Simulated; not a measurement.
# Calculations on ThB$_{2}$Ru$_{3}$

### Relaxation

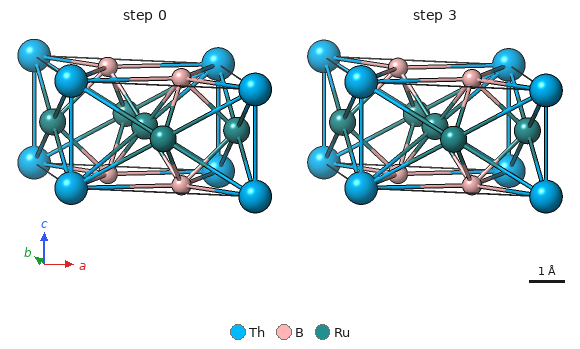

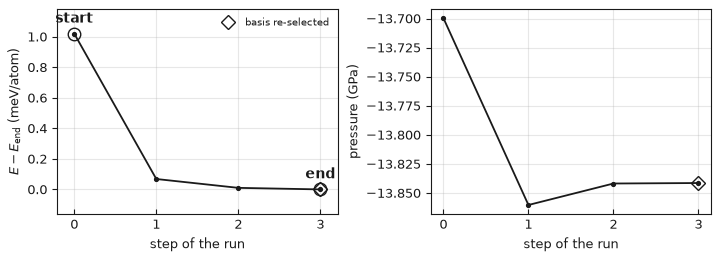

First and last geometry of a relaxation of a crystal of ThB₂Ru₃ (built on the ThB2Ru3-type type) (coarse preliminary run), with the history of the run. The picture is a ball-and-stick view of the cell of the calculation, seen slightly off an axis.

Level of theory: DFT PBE, scalar-relativistic, plane waves, PAW.

Input
```yaml
crystal:
  lattice:
    - [5.6716489737, 0.0, 0.0]
    - [-2.8358244868, 4.9117920925, 0.0]
    - [0.0, 0.0, 3.1497757255]
  atoms:
    - { symbol: Th, position: [0.0, 0.0, 0.0] }
    - { symbol: B, position: [0.3333333333, 0.6666666667, 0.0] }
    - { symbol: B, position: [0.6666666667, 0.3333333333, 0.0] }
    - { symbol: Ru, position: [0.5, 0.0, 0.5] }
    - { symbol: Ru, position: [0.5, 0.5, 0.5] }
    - { symbol: Ru, position: [0.0, 0.5, 0.5] }
basis:
  ecutwfc: 420
  ecutrho_ratio: 4
kpoints:
  mp_grid: { grid: [4, 4, 6] }
hamiltonian:
  xc: pbe
scf:
  occupations: { method: gaussian, width: 0.05 }
output:
  forces: true
  stress: true
  eigenvalues: true
relax:
  f_tol: 0.04
  max_steps: 40
  cell: { stress_tol: 0.4, fix: [volume] }
```

Command:
```bash
dft run input.yaml --threads 4 --pin off --max-ram 8192MiB --backend cpu --events-out ev --progress --plain --runs-dir out
```

Read the history and describe the run.

Answer. It converged. The energy falls by 1.0 meV per atom in 2 accepted moves (3 points after the start). All forces vanish by symmetry, so only the cell relaxes. Pressure: −13.70 GPa at the start and −13.84 GPa at the end. At 1 point the geometry stayed and the basis and grid were re-selected for the new cell (energy shift of less than 0.05 meV per atom at most each time). No atom moves by more than 0.005 Å relative to the cell. The drawn cell changes at constant volume: a = b 5.672 → 5.697 Å (+0.4 %), c 3.150 → 3.122 Å (−0.9 %). Some distances before and after: Th1–Th1 3.150 → 3.122 Å, Th1–B2 3.275 → 3.289 Å, Ru4–Ru5 2.836 → 2.849 Å, B2–Ru4 2.272 → 2.267 Å. The space group stays P6/mmm (No. 191).

```csv
step,"E − E(0), meV/atom","pressure, GPa",note
0,0.00,-13.70,
1,-0.95,-13.86,
2,-1.01,-13.84,
3,-1.02,-13.84,"same geometry, new basis"
```

### Relaxation

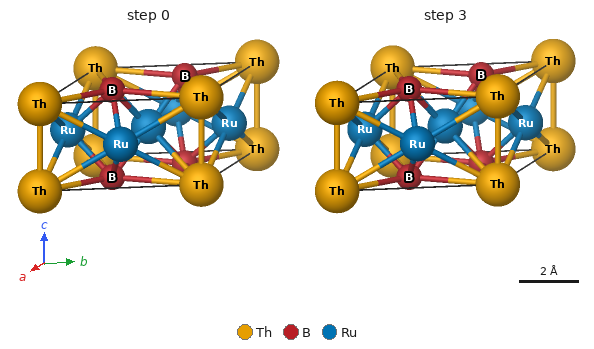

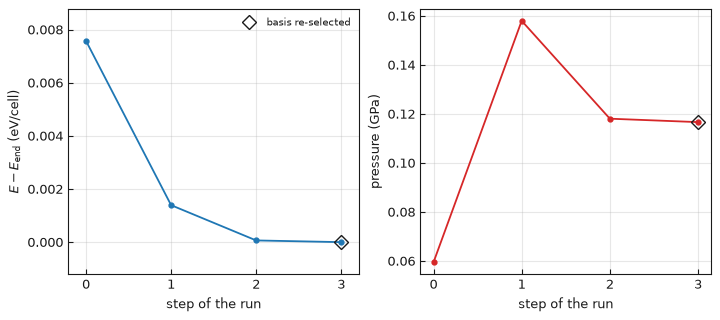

First and last geometry of a relaxation of a crystal of ThB$_{2}$Ru$_{3}$ (built on the ThB2Ru3-type type), with the history of the run. Style: ball-and-stick. Shown: the cell of the calculation, slightly off an axis.

All numbers below come from an electronic-structure code, DFT PBE, scalar-relativistic, plane waves, PAW.

Input file:
```yaml
crystal:
  lattice:
    - [5.5716608442, 0.0, 0.0]
    - [-2.7858304221, 4.8251998323, 0.0]
    - [0.0, 0.0, 3.0435494389]
  atoms:
    - { symbol: Th, position: [0.0, 0.0, 0.0] }
    - { symbol: B, position: [0.3333333333, 0.6666666667, 0.0] }
    - { symbol: B, position: [0.6666666667, 0.3333333333, 0.0] }
    - { symbol: Ru, position: [0.5, 0.0, 0.5] }
    - { symbol: Ru, position: [0.5, 0.5, 0.5] }
    - { symbol: Ru, position: [0.0, 0.5, 0.5] }
basis:
  ecutwfc: 420
  ecutrho_ratio: 4
kpoints:
  mp_grid: { grid: [6, 6, 10] }
hamiltonian:
  xc: pbe
scf:
  occupations: { method: gaussian, width: 0.05 }
output:
  forces: true
  stress: true
  eigenvalues: true
relax:
  f_tol: 0.01
  max_steps: 40
  cell: { stress_tol: 0.1, fix: [volume] }
```

Launched with:
```bash
dft run input.yaml --threads 4 --pin off --max-ram 8192MiB --backend cpu --events-out ev --progress --plain --runs-dir out
```

Q: What do the curves and the structures tell?

A: It converged. No atom moves by more than 0.005 Å relative to the cell. The drawn cell changes at constant volume: a = b 5.572 → 5.544 Å (−0.5 %), c 3.044 → 3.074 Å (+1.0 %). Near-neighbour distances that change, for instance: Th1–Th1 3.044 → 3.074 Å, Th1–B2 3.217 → 3.201 Å, Ru4–Ru5 2.786 → 2.772 Å, Th1–Ru4 3.174 → 3.170 Å. The space group stays P6/mmm (No. 191). The energy falls by 7.6 meV per cell of the calculation in 2 accepted moves (3 points after the start). All forces vanish by symmetry, so only the cell relaxes. The pressure goes from 0.06 to 0.12 GPa. The SCF was repeated once at an unchanged geometry on a basis and grid sized afresh for the cell, which shifted the energy by 0.1 meV per cell of the calculation at most.

### A change

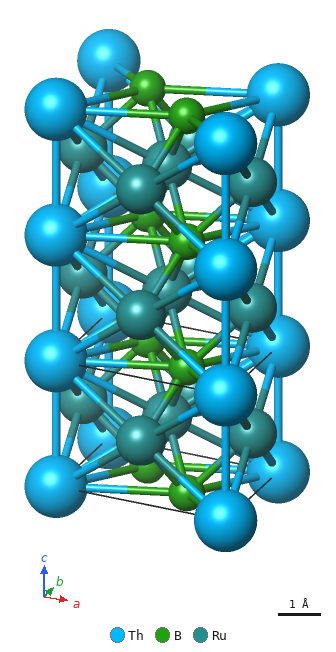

The starting point is solid ThB2Ru3 (built on the ThB2Ru3-type type). A ball-and-stick model of the cell of the calculation, repeated 1 × 1 × 3 with one cell outlined, seen slightly off an axis.

Level of theory: DFT PBE, scalar-relativistic, plane waves, PAW. (plane-wave cutoff 420 eV; k-point mesh 6 × 6 × 10; occupations gaussian; smearing width 0.05 eV; no spin polarisation)

The variant: The volume is changed by +2.1 %. The atoms are relaxed in that cell.

> What is the effect?

The drawn cell changes as follows: a = b 5.544 → 5.582 Å (+0.7 %), c 3.074 → 3.094 Å (+0.7 %); the volume changes by +2.1 %. No atom moves by more than 0.005 Å relative to the cell. Some distances before and after: B–Th 3.201 → 3.223 Å, Ru–Th 3.170 → 3.191 Å, Th–Th 3.074 → 3.094 Å, B–Ru 2.219 → 2.234 Å. The space group stays P6/mmm (No. 191). It costs 3.8 meV per atom. Pressure: 0.1 GPa before, −4.4 GPa after.

Time and hardware: 3 timed runs behind this (PBE fixed-volume relaxation; inputs of 6 atoms) needed 4.8 to 11 s of wall time each, on 4 threads of Arm Neoverse V1. The hosts were shared, so the times are rough. The program was a development build.
